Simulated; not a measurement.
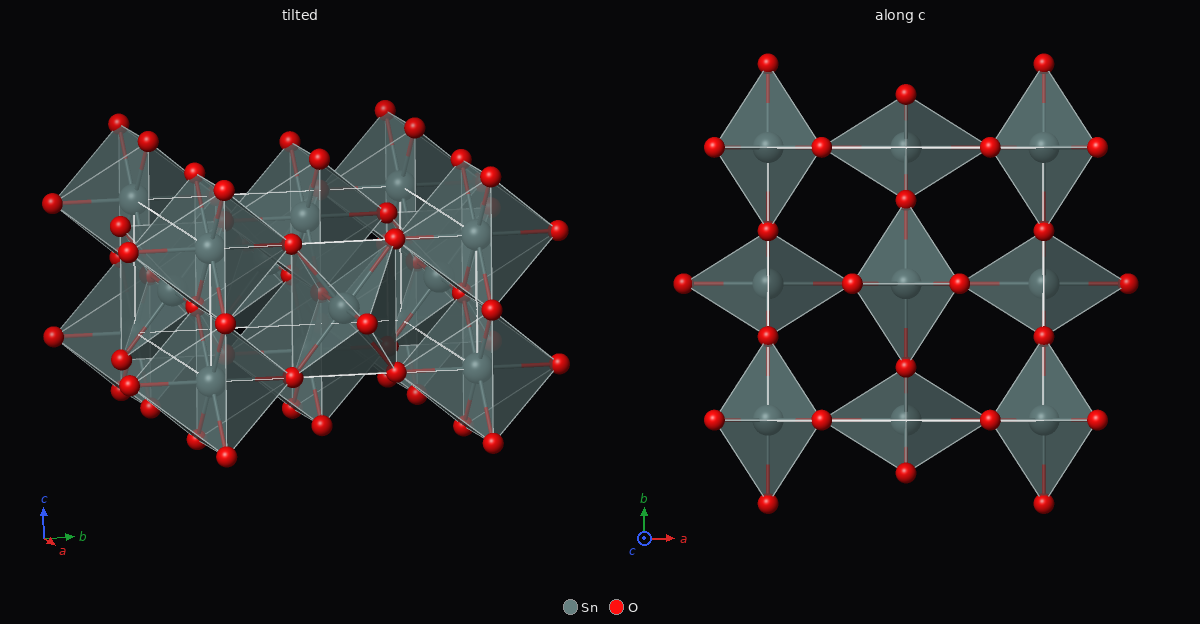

Crystal structure, polyhedral style, seen slightly off an axis and along the c axis. Atoms at the boundary of the conventional unit cell (the box) are drawn once for each face, edge or corner they touch. Some atoms of the next cells are drawn as well.

SnO₂, space group C2/m (No. 12), a = 6.68 Å, b = 6.60 Å, c = 3.21 Å, α = 90.00°, β = 91.96°, γ = 90.00°.

All computed values are from DFT r2SCAN, scalar-relativistic, plane waves, PAW. Settings: a plane-wave cutoff of 500 eV, k-points about 0.23 Å⁻¹ apart, Gaussian smearing of 0.02 eV, no spin polarisation.

Question: Classify it as metallic or gapped, with the value.

Answer: A semiconductor at this level, with a gap of 2.01 eV on the k-mesh (the true edges may lie between mesh points, so the gap can be somewhat smaller).

The structure was taken from a structure listed in the Materials Project. It was relaxed with DFT r2SCAN, scalar-relativistic, plane waves, PAW under a constraint or pressure on the cell, so some stress remains.

At this level of theory the cell isn't at rest (compressed, at 5 GPa), so its distances can differ from those at equilibrium, the more so the softer the solid.

The r2SCAN cell relaxation behind this (12 atoms in its input) took 91 s (wall time) on 2 threads of Intel Xeon 6975P-C (Granite Rapids), with a peak memory of 1.2 GiB. Command: `dft run input.yaml --threads 2 --pin off --max-ram 5120MiB --backend cpu --events-out ev --progress --plain --runs-dir out`. The host was shared, and the program was a development build.
